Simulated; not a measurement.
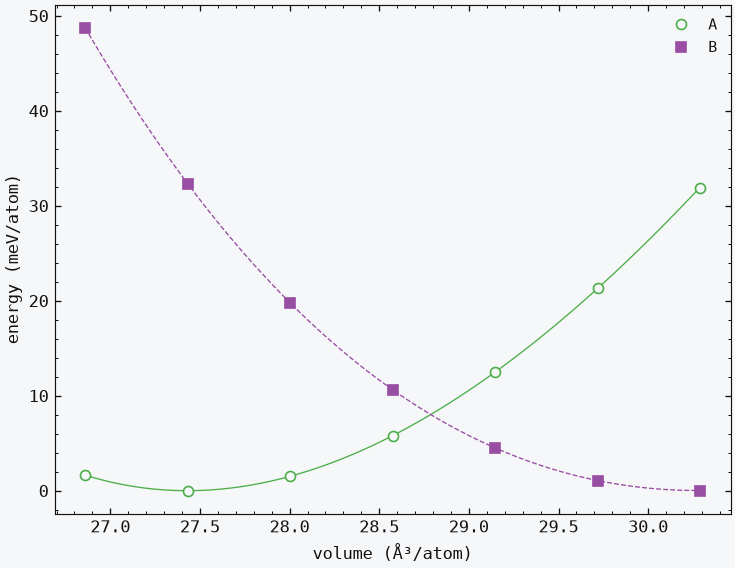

The figure compares two calculations of the energy against volume, each curve from its own zero. The first is for Tl, space group P6_3/mmc (No. 194).

The cell holds 2 atoms.

How it was computed, with an electronic-structure code: all-electron LAPW DFT, no spin polarisation; energies at scaled volumes of the given cell, shape and fractions fixed, counted from the fit's minimum, third-order Birch-Murnaghan fit. Level: LDA.

```csv
setting,value
k mesh,9×9×5
occupations,Fermi–Dirac
smearing width,0.05 eV
potentials,"all electron LAPW, scalar relativistic"
program settings,basis error eV/atom 0.001
```

In the second, the level changes from LDA to r2SCAN.

Question: Which of A and B is the second calculation, and what did the change do?

Answer: B. The equilibrium volume rises from 27.43 to 30.28 Å³/atom (+10 %) and the bulk modulus falls from 42.4 to 31.5 GPa (−26 %).

For LDA, limits of the calculation: spin-orbit coupling left out, heavy elements; shape and atomic fractions are frozen while scaling, which makes layered, chain and framework solids too stiff.

For r2SCAN, limits of the calculation: the fit and the printed pressures don't fully agree, or the minimum lies near the end of the range; spin-orbit coupling left out, heavy elements; shape and atomic fractions are frozen while scaling, which makes layered, chain and framework solids too stiff.

V0 and the bulk modulus come from third-order Birch–Murnaghan fits.

Wall time of the runs with 2 atoms in the input: LDA equation of state, 85 s; r2SCAN equation of state, 2 min. They ran on one thread of Arm Neoverse V1. Each time covers all that its run computed. The hosts were shared with other jobs. The program was a development build.
